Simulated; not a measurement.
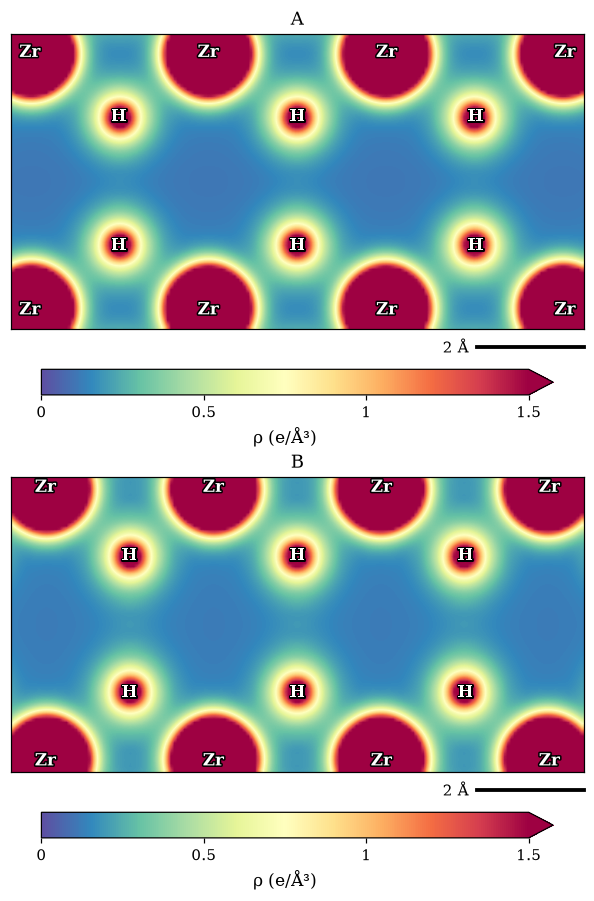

ZrH. The valence pseudo-density of two cells that differ in size and shape, on the (010) plane of each (indices in the axes of the calculation cell), at one length scale and on one colour scale: A has 13.4 Å³ an atom and B 12.7.

Space group P4₂/mmc.

The calculation used DFT r2SCAN, scalar-relativistic, plane waves, PAW.

In a PAW calculation such maps are meaningful between the atoms, not at the nuclei.

The larger cell:

```yaml
crystal:
  lattice:
    - [3.34027, 0.00000, 0.00000]
    - [0.00000, 3.34027, 0.00000]
    - [0.00000, 0.00000, 4.82063]
  atoms:
    - { symbol: Zr, position: [0.00000, 0.50000, 0.00000] }
    - { symbol: Zr, position: [0.50000, 0.00000, 0.50000] }
    - { symbol: H, position: [0.00000, 0.00000, 0.75000] }
    - { symbol: H, position: [0.00000, 0.00000, 0.25000] }
```

The smaller cell: a = 3.146 Å, b = 3.146 Å, c = 5.123 Å, α = 90.00°, β = 90.00°, γ = 90.00°.

What changes from the larger cell to the smaller?

Answer. From the larger cell to the smaller, Zr–H goes from 2.06 to 2.03 Å, and the density at its midpoint from 0.5 to 0.54 e/Å³; the pressure goes from −2.5 to 3.7 GPa.

Run times: of two timed runs behind this (r2SCAN cell relaxation; inputs of 4 atoms), the shorter took 2.5 min of wall time and the longer 3.1 min, on one thread of Arm Neoverse V1. Launch command: `dft run input.yaml --threads 1 --pin off --max-ram 2560MiB --backend cpu --events-out ev --progress --plain --runs-dir out`. The hosts were shared with other jobs. The program was a development build.
